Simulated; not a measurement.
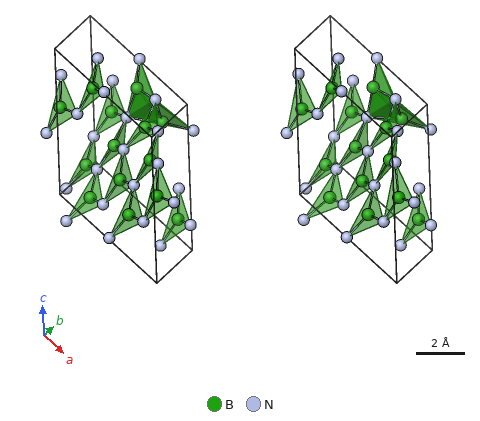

Two geometries of a defect cell of composition B13N12 (cell charge +3), drawn at one scale. One is the start of a relaxation, the other its converged end. A polyhedral model of the cell of the calculation (origin shifted), seen slightly off an axis.

Theory: DFT PBE+D3(BJ), scalar-relativistic, plane waves, PAW. (plane-wave cutoff 420 eV; k-point mesh 2 × 2 × 2; occupations gaussian; smearing width 0.01 eV; mesh shifted by (0.5, 0.5, 0.5); no spin polarisation; atoms relaxed in a fixed cell; force threshold 0.025 eV/Å; at most 45 steps)

Question: Which geometry has the lower energy?

Answer: The right one is the relaxed one. Case: B interstitial, charge +3, atoms relaxed at the host's cell. An N atom moves most: 0.22 Å along [1 1 0]. By element the largest moves are N 0.22 Å, B 0.18 Å. The cell doesn't change. Some distances before and after: B–N 1.653 → 1.567 Å, B–N 1.501 → 1.581 Å, B–N 1.548 → 1.472 Å, B–N 1.500 → 1.540 Å. Among the angles between lasting bonds that change: B–N–B 89.9° → 103.3°, B–B–N 137.1° → 148.0°, N–B–B 129.5° → 121.1°. After 4 geometry steps the energy has fallen by 0.695 eV per cell of the calculation. Largest force component: 2.5 eV/Å at the start, 0.024 eV/Å at the end. Cost: 11 s on 4 threads of Arm Neoverse V2, on a shared host, peak memory 0.59 GiB.

Limits of the set-up: the periodic images lie only 6.6 Å apart, so the values are limited by the cell's size; the cell is charged, on a uniform background, and energies carry no finite-size correction.
